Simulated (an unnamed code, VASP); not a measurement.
**SnC214 in two plane-wave programs**

Wanted: the spread between two codes on one cell, functional and k mesh. The cell is taken from a series of runs on this material, whose earlier steps may have relaxed or scaled it; both programs get it as it stands.

Method: plane waves, with VASP 6.6.1 beside it; single point at PBE, in the unnamed code.

## 1. Set-up

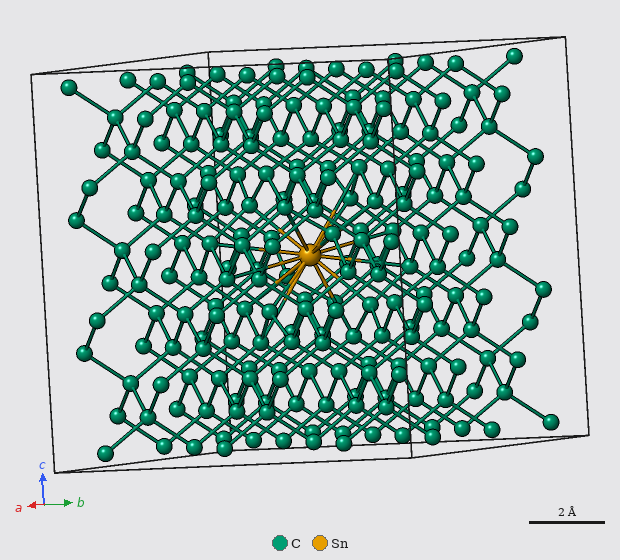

The starting structure, seen slightly off an axis (carbon teal, tin orange).

The cell holds 215 atoms: 214 C and 1 Sn. Cell: a = 10.715 Å, b = 10.715 Å, c = 10.715 Å, α = 90.0°, β = 90.0°, γ = 90.0°. It derives from C (C (Fd-3m)). Nearest the centre at fractional (0.458, 0.458, 0.542): Sn215 at 0.00 Å, C113 at 2.10 Å, C105 at 2.10 Å, C112 at 2.10 Å, C110 at 2.10 Å, C109 at 2.10 Å, C108 at 2.10 Å, C116 at 2.71 Å. The cell carries charge −1.

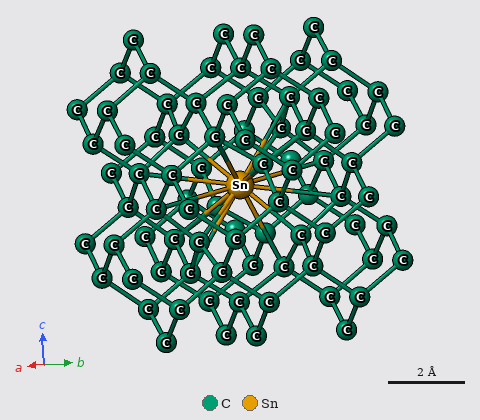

The atoms within 5 Å of the centre.

## 2. The unnamed code: single point, PBE

The unnamed code runs on its default PAW (the set named soft_2) files.

A single point gives forces, pressure and levels at one fixed geometry, so differences don't come from the geometry; what else differs is listed under the comparison.

input.yaml reads:

```yaml
crystal:
  lattice:
    - [10.71474527, 0.0, 0.0]
    - [0.0, 10.71474527, 0.0]
    - [0.0, 0.0, 10.71474527]
  atoms:
    - { symbol: C, position: [-0.000100919, -0.000100919, 0.166387817] }
    - { symbol: C, position: [0.000560246, 0.166797205, -0.000560246] }
    - { symbol: C, position: [0.166797205, 0.000560246, -0.000560246] }
    - { symbol: C, position: [0.166605855, 0.166605855, 0.16542137] }
    - { symbol: C, position: [0.083094708, 0.083094708, 0.249516186] }
    - { symbol: C, position: [0.083371354, 0.249884608, 0.082536121] }
    - { symbol: C, position: [0.249884608, 0.083371354, 0.082536121] }
    - { symbol: C, position: [0.24924312, 0.24924312, 0.2484208] }
    - { symbol: C, position: [-4.6265e-05, -4.6265e-05, 0.499716696] }
    - { symbol: C, position: [-2.9927e-05, 0.166208844, 0.332676919] }
    - { symbol: C, position: [0.166208844, -2.9927e-05, 0.332676919] }
    - { symbol: C, position: [0.16613049, 0.16613049, 0.499379655] }
    - { symbol: C, position: [0.083138818, 0.083138818, 0.582781556] }
    - { symbol: C, position: [0.082526111, 0.24953353, 0.415768516] }
    - { symbol: C, position: [0.24953353, 0.082526111, 0.415768516] }
    - { symbol: C, position: [0.250886971, 0.250886971, 0.580156083] }
    - { symbol: C, position: [0.000560246, 0.000560246, 0.833202795] }
    - { symbol: C, position: [0.00103214, 0.167131204, 0.666275624] }
    - { symbol: C, position: [0.167131204, 0.00103214, 0.666275624] }
    - { symbol: C, position: [0.167690609, 0.167690609, 0.832309391] }
    - { symbol: C, position: [0.083782758, 0.083782758, 0.916217242] }
    - { symbol: C, position: [0.084678448, 0.250866417, 0.749133583] }
    - { symbol: C, position: [0.250866417, 0.084678448, 0.749133583] }
    - { symbol: C, position: [0.250866417, 0.250866417, 0.915321552] }
    - { symbol: C, position: [-0.000474814, 0.333254447, 0.165421676] }
    - { symbol: C, position: [-4.6265e-05, 0.500283304, 4.6265e-05] }
    - { symbol: C, position: [0.167131204, 0.333724376, -0.00103214] }
    - { symbol: C, position: [0.164734268, 0.500432648, 0.164538714] }
    - { symbol: C, position: [0.081205381, 0.416234019, 0.248067601] }
    - { symbol: C, position: [0.082088343, 0.58341222, 0.082858519] }
    - { symbol: C, position: [0.249528777, 0.416676489, 0.082652009] }
    - { symbol: C, position: [0.246493065, 0.583075663, 0.247019977] }
    - { symbol: C, position: [0.000261759, 0.333382958, 0.499528376] }
    - { symbol: C, position: [-0.000681325, 0.499990177, 0.332862111] }
    - { symbol: C, position: [0.163686643, 0.333591004, 0.329826398] }
    - { symbol: C, position: [0.165993869, 0.500476655, 0.499523345] }
    - { symbol: C, position: [0.083441525, 0.417002841, 0.582997159] }
    - { symbol: C, position: [0.082395806, 0.583388277, 0.416611723] }
    - { symbol: C, position: [0.245697629, 0.41448443, 0.411803453] }
    - { symbol: C, position: [0.245697629, 0.588196547, 0.58551557] }
    - { symbol: C, position: [0.00103214, 0.333724376, 0.832868796] }
    - { symbol: C, position: [0.000261759, 0.500471624, 0.666617042] }
    - { symbol: C, position: [0.168574242, 0.335048471, 0.664951529] }
    - { symbol: C, position: [0.16613049, 0.500620345, 0.83386951] }
    - { symbol: C, position: [0.083138818, 0.417218444, 0.916861182] }
    - { symbol: C, position: [0.082526111, 0.584231484, 0.75046647] }
    - { symbol: C, position: [0.250886971, 0.419843917, 0.749113029] }
    - { symbol: C, position: [0.24953353, 0.584231484, 0.917473889] }
    - { symbol: C, position: [-0.000797212, 0.666782058, 0.166704688] }
    - { symbol: C, position: [-0.000100919, 0.833612183, 0.000100919] }
    - { symbol: C, position: [0.166208844, 0.667323081, 2.9927e-05] }
    - { symbol: C, position: [0.166182852, 0.833571958, 0.166428042] }
    - { symbol: C, position: [0.082088037, 0.750060811, 0.249939189] }
    - { symbol: C, position: [0.083054484, 0.916767586, 0.083232414] }
    - { symbol: C, position: [0.249343586, 0.750457823, 0.083303407] }
    - { symbol: C, position: [0.249343586, 0.916696593, 0.249542177] }
    - { symbol: C, position: [-0.000681325, 0.667137889, 0.500009823] }
    - { symbol: C, position: [-0.000797212, 0.833295312, 0.333217942] }
    - { symbol: C, position: [0.165087467, 0.667423546, 0.332576454] }
    - { symbol: C, position: [0.164734268, 0.835461286, 0.499567352] }
    - { symbol: C, position: [0.081205381, 0.751932399, 0.583765981] }
    - { symbol: C, position: [0.082088343, 0.917141481, 0.41658778] }
    - { symbol: C, position: [0.246493065, 0.752980023, 0.416924337] }
    - { symbol: C, position: [0.249528777, 0.917347991, 0.583323511] }
    - { symbol: C, position: [-2.9927e-05, 0.667323081, 0.833791156] }
    - { symbol: C, position: [-0.000474814, 0.834578324, 0.666745553] }
    - { symbol: C, position: [0.163686643, 0.670173602, 0.666408996] }
    - { symbol: C, position: [0.166605855, 0.83457863, 0.833394145] }
[... 14 lines left out ...]
    - { symbol: C, position: [0.333591004, 0.163686643, 0.329826398] }
    - { symbol: C, position: [0.499990177, -0.000681325, 0.332862111] }
    - { symbol: C, position: [0.500476655, 0.165993869, 0.499523345] }
    - { symbol: C, position: [0.417002841, 0.083441525, 0.582997159] }
    - { symbol: C, position: [0.41448443, 0.245697629, 0.411803453] }
    - { symbol: C, position: [0.583388277, 0.082395806, 0.416611723] }
    - { symbol: C, position: [0.588196547, 0.245697629, 0.58551557] }
    - { symbol: C, position: [0.333724376, 0.00103214, 0.832868796] }
    - { symbol: C, position: [0.335048471, 0.168574242, 0.664951529] }
    - { symbol: C, position: [0.500471624, 0.000261759, 0.666617042] }
    - { symbol: C, position: [0.500620345, 0.16613049, 0.83386951] }
    - { symbol: C, position: [0.417218444, 0.083138818, 0.916861182] }
    - { symbol: C, position: [0.419843917, 0.250886971, 0.749113029] }
    - { symbol: C, position: [0.584231484, 0.082526111, 0.75046647] }
    - { symbol: C, position: [0.584231484, 0.24953353, 0.917473889] }
    - { symbol: C, position: [0.333278389, 0.333278389, 0.165729139] }
    - { symbol: C, position: [0.333382958, 0.500471624, -0.000261759] }
    - { symbol: C, position: [0.500471624, 0.333382958, -0.000261759] }
    - { symbol: C, position: [0.499663826, 0.499663826, 0.166774859] }
    - { symbol: C, position: [0.416190012, 0.416190012, 0.249327203] }
    - { symbol: C, position: [0.416195043, 0.583283709, 0.083595092] }
    - { symbol: C, position: [0.583283709, 0.416195043, 0.083595092] }
    - { symbol: C, position: [0.581618196, 0.581618196, 0.251907575] }
    - { symbol: C, position: [0.325516299, 0.325516299, 0.486113347] }
    - { symbol: C, position: [0.32847012, 0.502182236, 0.329030962] }
    - { symbol: C, position: [0.502182236, 0.32847012, 0.329030962] }
    - { symbol: Sn, position: [0.458333333, 0.458333333, 0.541666667] }
    - { symbol: C, position: [0.402780014, 0.591150368, 0.408849632] }
    - { symbol: C, position: [0.591150368, 0.402780014, 0.408849632] }
    - { symbol: C, position: [0.591150368, 0.591150368, 0.597219986] }
    - { symbol: C, position: [0.335048471, 0.335048471, 0.831425758] }
    - { symbol: C, position: [0.325516299, 0.513886653, 0.674483701] }
    - { symbol: C, position: [0.513886653, 0.325516299, 0.674483701] }
    - { symbol: C, position: [0.500476655, 0.500476655, 0.834006131] }
    - { symbol: C, position: [0.417002841, 0.417002841, 0.916558475] }
    - { symbol: C, position: [0.41448443, 0.588196547, 0.754302371] }
    - { symbol: C, position: [0.588196547, 0.41448443, 0.754302371] }
    - { symbol: C, position: [0.583388277, 0.583388277, 0.917604194] }
    - { symbol: C, position: [0.332435183, 0.667133136, 0.165859444] }
    - { symbol: C, position: [0.333254447, 0.834578324, 0.000474814] }
    - { symbol: C, position: [0.499990177, 0.667137889, 0.000681325] }
    - { symbol: C, position: [0.499448223, 0.833527849, 0.166472151] }
    - { symbol: C, position: [0.416046321, 0.750536177, 0.249463823] }
    - { symbol: C, position: [0.416383363, 0.916712932, 0.083287068] }
    - { symbol: C, position: [0.58294229, 0.749535462, 0.084365474] }
    - { symbol: C, position: [0.58294229, 0.915634526, 0.250464538] }
    - { symbol: C, position: [0.32847012, 0.670969038, 0.497817764] }
    - { symbol: C, position: [0.332435183, 0.834140556, 0.332866864] }
    - { symbol: C, position: [0.49682275, 0.665779696, 0.334220304] }
    - { symbol: C, position: [0.499663826, 0.833225141, 0.500336174] }
    - { symbol: C, position: [0.416190012, 0.750672797, 0.583809988] }
    - { symbol: C, position: [0.416195043, 0.916404908, 0.416716291] }
    - { symbol: C, position: [0.581618196, 0.748092425, 0.418381804] }
    - { symbol: C, position: [0.583283709, 0.916404908, 0.583804957] }
    - { symbol: C, position: [0.333591004, 0.670173602, 0.836313357] }
    - { symbol: C, position: [0.333278389, 0.834270861, 0.666721611] }
    - { symbol: C, position: [0.502182236, 0.670969038, 0.67152988] }
    - { symbol: C, position: [0.500432648, 0.835461286, 0.835265732] }
    - { symbol: C, position: [0.416234019, 0.751932399, 0.918794619] }
    - { symbol: C, position: [0.416676489, 0.917347991, 0.750471223] }
    - { symbol: C, position: [0.583075663, 0.752980023, 0.753506935] }
    - { symbol: C, position: [0.58341222, 0.917141481, 0.917911657] }
    - { symbol: C, position: [0.666782058, -0.000797212, 0.166704688] }
    - { symbol: C, position: [0.667323081, 0.166208844, 2.9927e-05] }
    - { symbol: C, position: [0.833612183, -0.000100919, 0.000100919] }
    - { symbol: C, position: [0.833571958, 0.166182852, 0.166428042] }
    - { symbol: C, position: [0.750060811, 0.082088037, 0.249939189] }
    - { symbol: C, position: [0.750457823, 0.249343586, 0.083303407] }
    - { symbol: C, position: [0.916767586, 0.083054484, 0.083232414] }
    - { symbol: C, position: [0.916696593, 0.249343586, 0.249542177] }
    - { symbol: C, position: [0.667137889, -0.000681325, 0.500009823] }
    - { symbol: C, position: [0.667423546, 0.165087467, 0.332576454] }
    - { symbol: C, position: [0.833295312, -0.000797212, 0.333217942] }
    - { symbol: C, position: [0.835461286, 0.164734268, 0.499567352] }
    - { symbol: C, position: [0.751932399, 0.081205381, 0.583765981] }
    - { symbol: C, position: [0.752980023, 0.246493065, 0.416924337] }
    - { symbol: C, position: [0.917141481, 0.082088343, 0.41658778] }
    - { symbol: C, position: [0.917347991, 0.249528777, 0.583323511] }
    - { symbol: C, position: [0.667323081, -2.9927e-05, 0.833791156] }
    - { symbol: C, position: [0.670173602, 0.163686643, 0.666408996] }
    - { symbol: C, position: [0.834578324, -0.000474814, 0.666745553] }
    - { symbol: C, position: [0.83457863, 0.166605855, 0.833394145] }
    - { symbol: C, position: [0.750483814, 0.083094708, 0.916905292] }
    - { symbol: C, position: [0.7515792, 0.24924312, 0.75075688] }
    - { symbol: C, position: [0.917463879, 0.083371354, 0.750115392] }
    - { symbol: C, position: [0.917463879, 0.249884608, 0.916628646] }
    - { symbol: C, position: [0.667133136, 0.332435183, 0.165859444] }
    - { symbol: C, position: [0.667137889, 0.499990177, 0.000681325] }
    - { symbol: C, position: [0.834578324, 0.333254447, 0.000474814] }
    - { symbol: C, position: [0.833527849, 0.499448223, 0.166472151] }
    - { symbol: C, position: [0.750536177, 0.416046321, 0.249463823] }
    - { symbol: C, position: [0.749535462, 0.58294229, 0.084365474] }
    - { symbol: C, position: [0.916712932, 0.416383363, 0.083287068] }
    - { symbol: C, position: [0.915634526, 0.58294229, 0.250464538] }
    - { symbol: C, position: [0.670969038, 0.32847012, 0.497817764] }
    - { symbol: C, position: [0.665779696, 0.49682275, 0.334220304] }
    - { symbol: C, position: [0.834140556, 0.332435183, 0.332866864] }
    - { symbol: C, position: [0.833225141, 0.499663826, 0.500336174] }
    - { symbol: C, position: [0.750672797, 0.416190012, 0.583809988] }
    - { symbol: C, position: [0.748092425, 0.581618196, 0.418381804] }
    - { symbol: C, position: [0.916404908, 0.416195043, 0.416716291] }
    - { symbol: C, position: [0.916404908, 0.583283709, 0.583804957] }
    - { symbol: C, position: [0.670173602, 0.333591004, 0.836313357] }
    - { symbol: C, position: [0.670969038, 0.502182236, 0.67152988] }
    - { symbol: C, position: [0.834270861, 0.333278389, 0.666721611] }
    - { symbol: C, position: [0.835461286, 0.500432648, 0.835265732] }
    - { symbol: C, position: [0.751932399, 0.416234019, 0.918794619] }
    - { symbol: C, position: [0.752980023, 0.583075663, 0.753506935] }
    - { symbol: C, position: [0.917347991, 0.416676489, 0.750471223] }
    - { symbol: C, position: [0.917141481, 0.58341222, 0.917911657] }
    - { symbol: C, position: [0.665800249, 0.665800249, 0.168011781] }
    - { symbol: C, position: [0.666782058, 0.833295312, 0.000797212] }
    - { symbol: C, position: [0.833295312, 0.666782058, 0.000797212] }
    - { symbol: C, position: [0.832883909, 0.832883909, 0.167116091] }
    - { symbol: C, position: [0.748976057, 0.748976057, 0.251023943] }
    - { symbol: C, position: [0.749869462, 0.916106421, 0.083893579] }
    - { symbol: C, position: [0.916106421, 0.749869462, 0.083893579] }
    - { symbol: C, position: [0.916106421, 0.916106421, 0.250130538] }
    - { symbol: C, position: [0.665779696, 0.665779696, 0.50317725] }
    - { symbol: C, position: [0.665800249, 0.831988219, 0.334199751] }
    - { symbol: C, position: [0.831988219, 0.665800249, 0.334199751] }
    - { symbol: C, position: [0.833527849, 0.833527849, 0.500551777] }
    - { symbol: C, position: [0.750536177, 0.750536177, 0.583953679] }
    - { symbol: C, position: [0.749535462, 0.915634526, 0.41705771] }
    - { symbol: C, position: [0.915634526, 0.749535462, 0.41705771] }
    - { symbol: C, position: [0.916712932, 0.916712932, 0.583616637] }
    - { symbol: C, position: [0.667423546, 0.667423546, 0.834912533] }
    - { symbol: C, position: [0.667133136, 0.834140556, 0.667564817] }
    - { symbol: C, position: [0.834140556, 0.667133136, 0.667564817] }
    - { symbol: C, position: [0.833571958, 0.833571958, 0.833817148] }
    - { symbol: C, position: [0.750060811, 0.750060811, 0.917911963] }
    - { symbol: C, position: [0.750457823, 0.916696593, 0.750656414] }
    - { symbol: C, position: [0.916696593, 0.750457823, 0.750656414] }
    - { symbol: C, position: [0.916767586, 0.916767586, 0.916945516] }
total_charge: -1
basis:
  ecutwfc: 420
  xc_grid: 2
hamiltonian:
  xc: pbe
kpoints:
  mp_grid: { grid: [1, 1, 1] }
magnetization:
  spin_polarized: true
  initial_magnetization: 1
  spin_locking: { lock_magnetization: hard }
scf:
  occupations: { method: fermi_dirac, width: 0.01 }
  max_iter: 120
  n_extra_bands: 20
  lower_state_search: "off"
output:
  forces: true
checkpoint:
  read: "../ground.run"
  write: "../ground_at_excited.run"
  compress: false
  write_wavefunctions: true
  write_every: 100000
```

Run with:

```bash
$ dft run input.yaml --threads 4 --pin off --max-ram 7536MiB --backend cpu --events-out ev --progress --plain --runs-dir out
```

Numbers of over 12 decimals in the logs are rounded to 6 here.

What it wrote:

```text
Warning: the band count 456 (scf.n_extra_bands) hosts the net moment |M| = 1.0000 μB (N_el = 871) but caps the reachable moment at 2·n_bands − N_el = 41.0000 μB, below the 651 bands that the automatic rule leaves for it — a moment growing past the seed, or the majority channel's smearing tail, pins there with fewer empty majority states than that count leaves; raise or omit scf.n_extra_bands unless the cap is intended
Warning: checkpoint.read: the run can stay near the saved state's solution: 214 site(s) moved relative to the saved geometry (max |Δs| = 6.811e-4 fractional); the SCF starts from the saved state under `checkpoint.density_extrapolation: transplant`, in force with no word given; its orbitals are not used off its sites. A run without `checkpoint.read` takes nothing of the state. A lower free energy from it at the same positions (and U, V and field ramp, if any), with starting moments typed, shows a solution that this start missed, and an equal or higher one rules none out (checkpoint.read, Limitations, in the input reference)
scf.n_extra_bands = 20 over 436 filled bands (N_el = 871.0): the run solves 456 bands
Engine: dft, x86_64-unknown-linux-gnu
Pseudopotentials: kind: paw
Pseudopotential: C, paw, valence charge 4, recommended cutoff 420 eV (normal), C.paw
Pseudopotential: Sn, paw, valence charge 14, recommended cutoff 420 eV (normal), Sn.paw
Functional definition: PBE
  parameter kappa = 0.804
  parameter beta = 0.066725
  exchange = pbe_x(kappa = kappa, mu = beta*pi^2/3)
  correlation = pbe_c(beta = beta)
Crystal: 215 atoms, lattice volume = 1230.115 Å³
Basis set: ecut = 420 eV, 23871 PW (Γ), exchange–correlation on 144×144×144 points (8 copies of the dense FFT grid, shifted against one another)
[...]
preconditioner: auto → Kerker (q_TF=auto, 2.576 Å⁻¹)  [metal: Δε(μ)=0.000 eV  Ē_g=13.648 eV  σ=0.010 eV  W_gap=0.00  n_scr=364 (ndim 8)  ℏωp=31.2 eV  f_vac=0.000  D(μ)=50.00/eV (n_scr^D=436)]
spin=Collinear: Kerker preconditioning applied to the charge; magnetization (m = ρ↑ − ρ↓) channel mixes plain (no charge-response kernel on spin).
SCF iter   2: F=—  HF=-59669.959700 eV  |F-HF|=—  |Δ(HF+E_count)|=   1.57e-3  Δρ=4.64e-4 (↑4.63e-4 ↓4.64e-4)  dr2=6.18e-3  dr2_m=4.55e-6  M=1.000 μB ∫|m|=1.115 μB  β_m=0.65  ethr=1.29e-6  ⟨swp⟩=1.0  Hψ=912  notcnv=0
SCF iter   3: F=—  HF=-59669.957691 eV  |F-HF|=—  |Δ(HF+E_count)|=   2.01e-3  Δρ=2.75e-5 (↑2.75e-5 ↓2.68e-5)  dr2=9.13e-5  dr2_m=1.59e-8  M=1.000 μB ∫|m|=1.115 μB  β_m=0.70  ethr=7.10e-7  ⟨swp⟩=2.0  Hψ=1660  notcnv=0
SCF iter   4: F=—  HF=-59669.959812 eV  |F-HF|=—  |Δ(HF+E_count)|=   2.12e-3  Δρ=1.48e-5 (↑1.48e-5 ↓1.46e-5)  dr2=3.49e-5  dr2_m=5.50e-9  M=1.000 μB ∫|m|=1.115 μB  β_m=0.85  ethr=1.05e-8  ⟨swp⟩=2.0  Hψ=1514  notcnv=0
SCF iter   5: F=—  HF=-59669.959805 eV  |F-HF|=—  |Δ(HF+E_count)|=   7.04e-6  Δρ=4.38e-6 (↑4.26e-6 ↓4.38e-6)  dr2=3.92e-6  dr2_m=7.69e-10  M=1.000 μB ∫|m|=1.115 μB  β_m=0.92  ethr=4.00e-9  ⟨swp⟩=2.0  Hψ=1616  notcnv=0
SCF iter   6: F=—  HF=-59669.959804 eV  |F-HF|=—  |Δ(HF+E_count)|=   7.76e-7  Δρ=1.77e-6 (↑1.76e-6 ↓1.77e-6)  dr2=3.58e-7  dr2_m=1.35e-10  M=1.000 μB ∫|m|=1.115 μB  β_m=0.96  ethr=4.50e-10  ⟨swp⟩=2.0  Hψ=1768  notcnv=0
[...]
atom 209  C     -0.11579181    -0.08926300     0.09634305
  atom 210  C     -0.08926300    -0.11579181     0.09634305
  atom 211  C     -0.09397483    -0.09397483     0.08593346
  atom 212  C      0.10129535     0.10129535    -0.08015520
  atom 213  C      0.10874242     0.09782627    -0.08685774
  atom 214  C      0.09782627     0.10874242    -0.08685774
  atom 215  C      0.08232978     0.08232978    -0.07790343
  max |Σ_I F_I| component: 3.61e-16 eV/Å
--- Band table (eV) ---
  k-point 0 ↑: bands = [... 432 lower, 13.0948, 13.3834, 14.8455, 14.8455, 17.5023, 17.5023, 17.5049, 17.5078, ... 16 higher]
  k-point 0 ↓: bands = [... 432 lower, 13.1134, 13.3868, 15.1072, 15.1072, 17.5049, 17.5049, 17.5085, 17.5107, ... 16 higher]
```

Wall time 27 s (4 threads of Intel Xeon Platinum 8488C (Sapphire Rapids), shared host); peak memory 3.5 GiB.

The column dr2 measures how far the density is from self-consistency, as an energy; F and HF (Harris–Foulkes) agree once it is small.

(Continued in part 2 of 2.)

[Lines on the potential files, build, host, timing and source positions are cut from VASP's logs without a mark.]

[Logs are printed without paths, hosts, clocks, repeated set-up lines and the standing remarks that a program may print on its own settings, such as how far it seeks lower states.]

[Hosts, paths, dates, database ids (printed as entryN), source tags and the programs' standing remarks are cut or masked in the printed files.]
